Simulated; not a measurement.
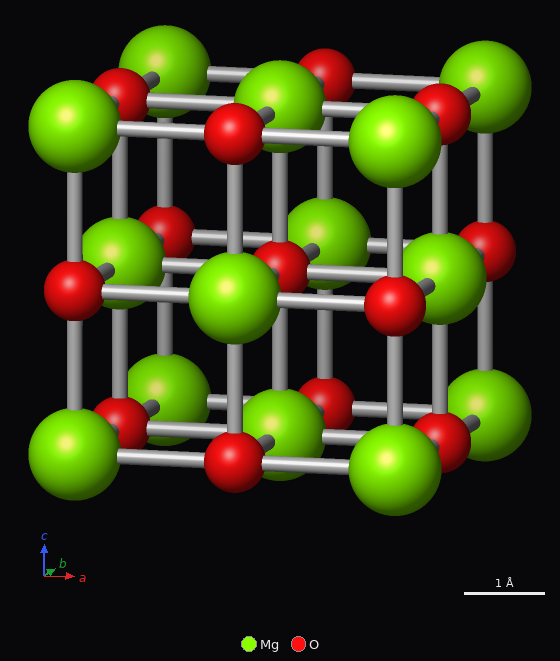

Lattice vibrations of solid MgO relaxed at 2 GPa, at the zone centre. Style: ball-and-stick. Shown: the conventional cell (4 times the calculation's cell), slightly off an axis. Lengths and directions refer to the drawn axes.

Method: DFT PBEsol, scalar-relativistic, plane waves, PAW.

The input:
```yaml
crystal:
  lattice:
    - [0.0, 2.0983923702, 2.0983923702]
    - [2.0983923702, 0.0, 2.0983923702]
    - [2.0983923702, 2.0983923702, 0.0]
  atoms:
    - { symbol: Mg, position: [0.0, 0.0, 0.0] }
    - { symbol: O, position: [0.5, 0.5, 0.5] }
basis:
  ecutwfc: 420
kpoints:
  mp_grid: { grid: [10, 10, 10] }
hamiltonian:
  xc: pbesol
scf:
  occupations: { method: fixed }
output:
  eigenvalues: true
phonons:
  method: dfpt
  dielectric: true
  rigid_motions: translations
  eigenvectors: true
```

Launched with:
```bash
dft run input.yaml --threads 1 --pin off --max-ram 3072MiB --backend cpu --events-out ev --progress --plain --runs-dir out
```

Frequencies are those without the non-analytic (LO–TO) term.

Question: Give the spectrum at this point.

Answer: The calculation's cell holds 2 atoms, so there are 3 optical modes, in 1 level. The optical modes span T₁u. No level is unstable.

```
level  symmetry  frequency (cm⁻¹)         activity
    1       T₁u               399  infrared-active
```

The displacement patterns (one member of each degenerate set):

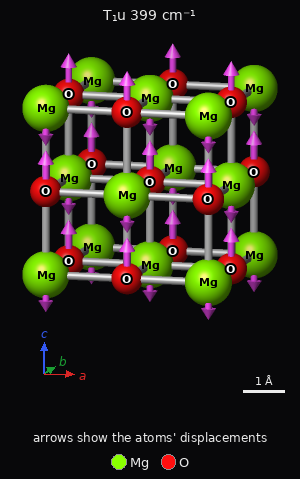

The PBEsol phonon run behind this took 9 s on one thread of Intel Xeon at 2.7 GHz, with a peak memory of 0.39 GiB. The host was shared, and the program was a development build.
